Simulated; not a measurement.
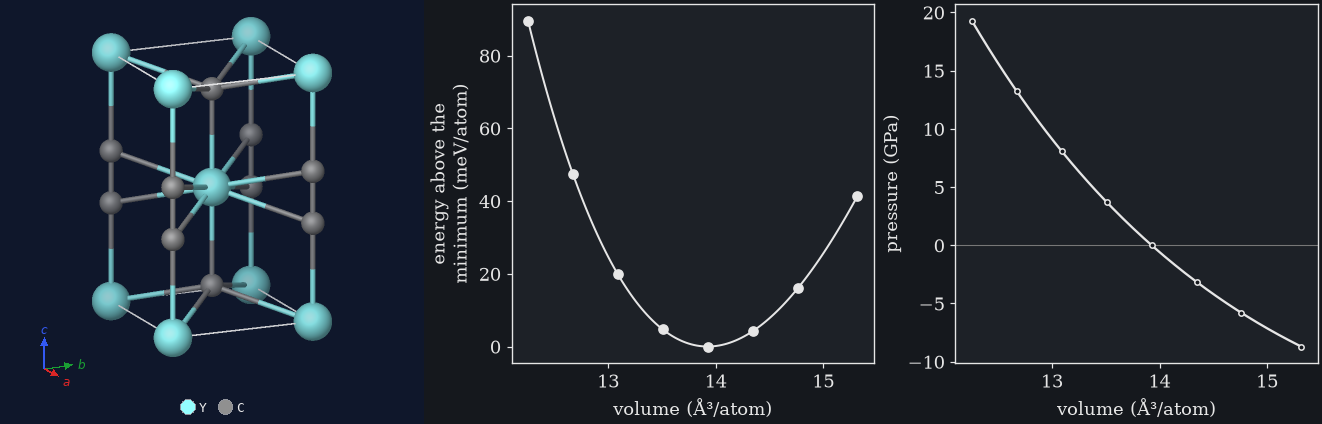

Computed with an electronic-structure code: third-order Birch-Murnaghan fit to density functional energies at scaled volumes of the given relaxed cell, shape and atoms relaxed at each volume (as far as symmetry leaves them free); energies count from the fitted minimum; plane waves with PAW datasets, Γ-centred k mesh. Level: r2SCAN, no spin polarisation.

| setting | value |
| --- | --- |
| wave cutoff | 500 eV |
| k mesh | 16×16×16 |
| occupations | Gaussian |
| smearing width | 0.1 eV |

Cell as given: a = 4.040 Å, b = 4.040 Å, c = 4.040 Å, α = 125.89°, β = 125.89°, γ = 80.07°; 3 atoms.

Figure. Energy above the minimum and pressure against volume for YC₂, space group I4/mmm (No. 139). The conventional cell is drawn beside the plot.

A third-order Birch–Murnaghan fit gives V0 = 13.93 Å³/atom, B0 = 113 GPa and B′ = 4.5. The energy above the minimum is 89.6 meV/atom at volume 12.255 Å³/atom and 41.4 meV/atom at 15.318 Å³/atom; the lowest computed point is at volume 13.926 Å³/atom (0.0 meV/atom), in a single well. The pressure falls from 19.29 GPa at volume 12.255 Å³/atom to −8.70 GPa at 15.318 Å³/atom, and changes sign near 13.93 Å³/atom. The solid is metallic at every point.

One of the inputs:
```
crystal:
  lattice:
    - [-1.83855, 1.83855, 3.0941]
    - [1.83855, -1.83855, 3.0941]
    - [1.83855, 1.83855, -3.0941]
  atoms:
    - { symbol: "Y", position: [0.0, 0.0, 0.0] }
    - { symbol: C, position: [0.3951, 0.3951, 0.0] }
    - { symbol: C, position: [0.6049, 0.6049, 0.0] }
basis:
  ecutwfc: 500
kpoints:
  mp_grid: { grid: [16, 16, 16] }
hamiltonian:
  xc: r2scan
scf:
  occupations: { method: gaussian, width: 0.1 }
output:
  forces: true
  stress: true
  eigenvalues: true
  write_density: true
  write_potential: true
  elf: true
  volumetric_format: npy
relax:
  adjacent_minimum: "off"
  f_tol: 0.005
  max_steps: 80
  cell: { stress_tol: 0.05 }
```

Launched with:
```bash
dft run input.yaml --threads 1 --pin off --max-ram 2560MiB --backend cpu --events-out ev --progress --plain --runs-dir out
```

Wall-clock times with 3 atoms in the input, where recorded: r2SCAN cell relaxation, 99 s; r2SCAN fixed-volume relaxation (7 runs), 81 s to 3.7 min each. They ran on one thread of Arm Neoverse V2 or Intel Xeon at 2.5 GHz (Skylake/Cascade Lake). This isn't a like-for-like benchmark. The hosts were shared, and the program was a development build.
